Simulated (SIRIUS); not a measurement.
# A series of single points on CaO

System: CaO (Fm-3m, 2 atoms in the cell).
Method: Kohn-Sham DFT of a periodic cell, PBE, dojo-sr-pbe-0.4.1-standard, no spin polarisation (SIRIUS 7.10.0).

The 7 runs differ only in the geometry, by an even scaling of the cell at fixed fractional positions. The structure derives from a Materials Project entry.

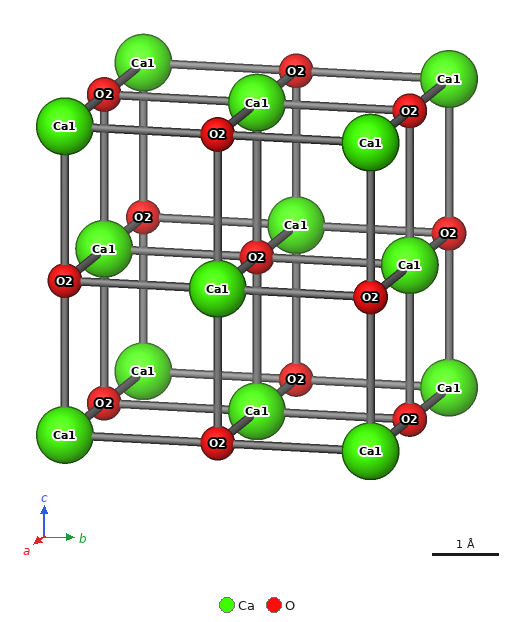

Figure 1. The structure of run 4 (ball-and-stick view of the cell 4 times as large as that of the calculation, set on its symmetry axes, seen slightly off an axis; atoms are numbered from 1 in the order of the input).

## Input of run 4
```
{
  "control": {
    "processing_unit": "cpu",
    "verbosity": 2,
    "num_bands_to_print": 15,
    "print_forces": true,
    "print_stress": true
  },
  "parameters": {
    "electronic_structure_method": "pseudopotential",
    "xc_functionals": ["XC_GGA_X_PBE", "XC_GGA_C_PBE"],
    "gk_cutoff": 9.2,
    "pw_cutoff": 18.4,
    "ngridk": [10, 10, 10],
    "shiftk": [0, 0, 0],
    "smearing": "fermi_dirac",
    "smearing_width": 0.0018374661,
    "num_bands": 15,
    "num_mag_dims": 0,
    "num_dft_iter": 100,
    "energy_tol": 1e-08,
    "density_tol": 1e-06
  },
  "iterative_solver": {
    "type": "davidson",
    "min_tolerance": 1e-10
  },
  "mixer": {
    "type": "anderson",
    "beta": 0.7,
    "max_history": 8
  },
  "settings": {
    "tol_ne": 1e-10
  },
  "unit_cell": {
    "lattice_vectors": [
      [0.0, 4.542061990724, 4.542061990724],
      [4.542061990724, 0.0, 4.542061990724],
      [4.542061990724, 4.542061990724, 0.0]
    ],
    "atom_coordinate_units": "lattice",
    "atom_types": ["Ca", "O"],
    "atom_files": {
      "Ca": "Ca.json",
      "O": "O.json"
    },
    "atoms": {
      "Ca": [
        [0.0, 0.0, 0.0]
      ],
      "O": [
        [0.5, 0.5, 0.5]
      ]
    }
  }
}
```

Command:
```bash
upf_to_json Ca.upf
upf_to_json O.upf
OMP_NUM_THREADS=1 sirius.scf --input=sirius.json --output=out.json --task=0
```

Run 5 differs from it as follows:
```diff
-      [0.0, 4.542061990724, 4.542061990724],
-      [4.542061990724, 0.0, 4.542061990724],
-      [4.542061990724, 4.542061990724, 0.0]
+      [0.0, 4.572142748119, 4.572142748119],
+      [4.572142748119, 0.0, 4.572142748119],
+      [4.572142748119, 4.572142748119, 0.0]
```

## Results, with one run withheld

```csv
run,volume per atom (Å³),"free energy per atom, from the lowest run given (meV)",pressure (GPa),gap on the mesh (eV)
1,13.052,26.21,9.16,3.64
2,13.330,12.86,6.25,3.65
3,13.608,4.29,3.64,3.66
4,13.886,0.00,1.30,3.66
5,14.163,?,?,?
6,14.441,2.62,−2.71,3.67
7,14.719,8.79,−4.42,3.67
```

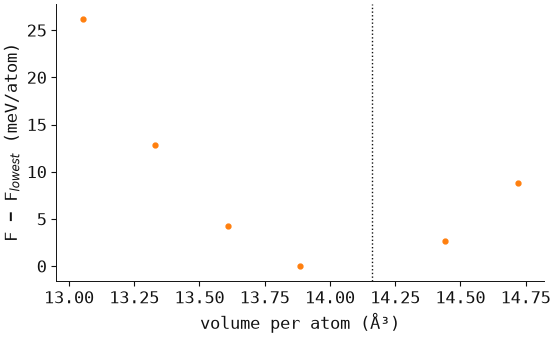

Figure 2. Free energy per atom of the runs given; the dotted line marks run 5.

What should run 5 give?

A cubic polynomial in V^(−2/3) (the Birch–Murnaghan form), fitted to the 6 runs given, misses them by under 0.01 meV per atom. With x = V^(−2/3) − 0.17366 Å⁻², it reads F = 0.67665 + 1390.2 x + 3.5479e+05 x² + 3.2763e+05 x³ (meV per atom). At run 5 it gives −0.42 meV per atom, and the run itself gives −0.43. The slope of the fit gives a pressure −dF/dV of −0.79 GPa there, and the run prints −0.81 GPa. The fit has its minimum at 14.056 Å³ per atom, where V d²F/dV² gives 105 GPa: the bulk modulus at this level, since symmetry fixes the shape and the positions.

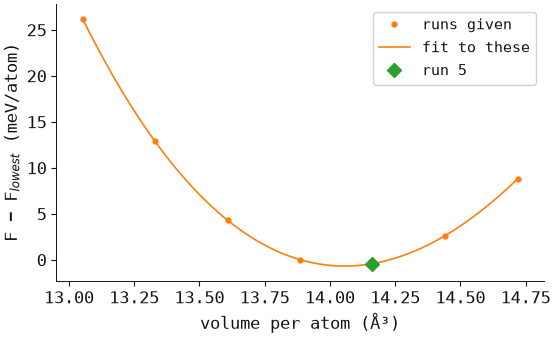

Figure 3. The fit and the withheld run.

## Some lines of the output (run 5)
```
[...]
[find] band gap (eV)                  :       3.66484764
[find] Efermi                         :       0.35465352
[find] band gap (eV)                  :       3.66483550
[find] Efermi                         :       0.35465346
[find] band gap (eV)                  :       3.66482964
[find] Efermi                         :       0.35465341
[find] band gap (eV)                  :       3.66482571
[find] band gap (eV)                  :       3.66482582
[find] Efermi                         :       0.35465348
[find] band gap (eV)                  :       3.66482591
[find] band gap (eV)                  :       3.66482634
[find] Efermi                         :       0.33666435
[find] band gap (eV)                  :       3.66482654
[find] band gap (eV)                  :       3.66482665
```

Cost: 7 timed runs behind this (PBE single point; inputs of 2 atoms) needed 43 to 66 s of wall time each (median 51 s), on one thread of Arm Neoverse V2. The hosts were shared with other jobs, which can slow a run.
